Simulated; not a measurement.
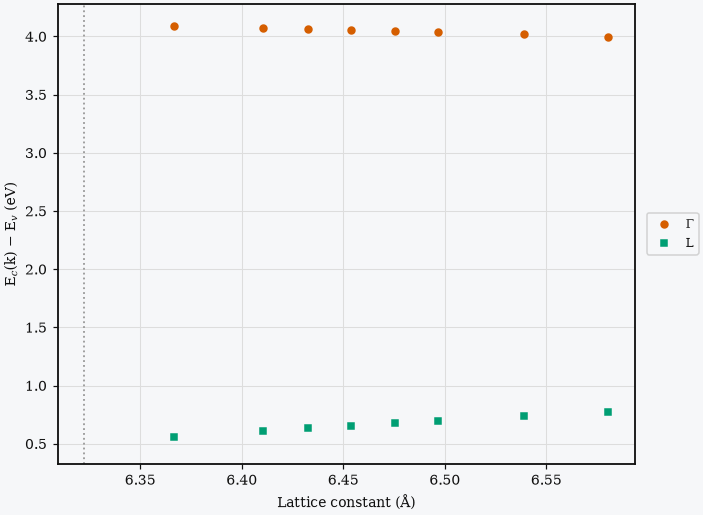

Lowest conduction level at Γ, counted from the valence-band top at L, and the lowest one over the whole k mesh, at L. One run is left out (dotted line).

System: rocksalt PbTe, space group Fm-3m (No. 225), 2 atoms in the primitive cell. The cell is scaled uniformly. Method: PBEsol, all-electron LAPW, no spin polarisation, no spin-orbit coupling, 10×10×10 k mesh.

| cell | Γ (eV) | L (eV) | pressure (GPa) |
| --- | --- | --- | --- |
| a = 6.367 Å | 4.09 | 0.56 | 1.7 |
| a = 6.411 Å | 4.07 | 0.61 | 0.7 |
| a = 6.432 Å | 4.07 | 0.63 | 0.2 |
| a = 6.454 Å | 4.06 | 0.66 | −0.2 |
| a = 6.475 Å | 4.05 | 0.68 | −0.6 |
| a = 6.497 Å | 4.04 | 0.70 | −1.1 |
| a = 6.539 Å | 4.02 | 0.73 | −1.8 |
| a = 6.581 Å | 4.00 | 0.77 | −2.5 |

### Estimate the values at a = 6.322 Å.

Fits through the other points against the logarithm of the volume give 4.11 eV at Γ and 0.52 eV at L (straight lines). The run itself gives 4.10 and 0.51 eV, within 0.01 eV of the estimates.

### What are the deformation potentials dE/d ln V?

Straight lines against ln V have slopes of −0.8 eV at Γ and +2.2 eV at L.

Spin-orbit coupling is left out, which matters for Pb and Te.

Timing: 9 timed runs behind this (inputs of 2 atoms) needed 23 to 25 s of wall time each (median 24 s), on one thread of Arm Neoverse V1 or Intel Xeon Platinum 8375C (Ice Lake). Launch command: `dft run input.yaml --threads 1 --pin off --max-ram 3072MiB --backend cpu --events-out ev --progress --plain --runs-dir out`. The hosts were shared with other jobs. The program was a development build.
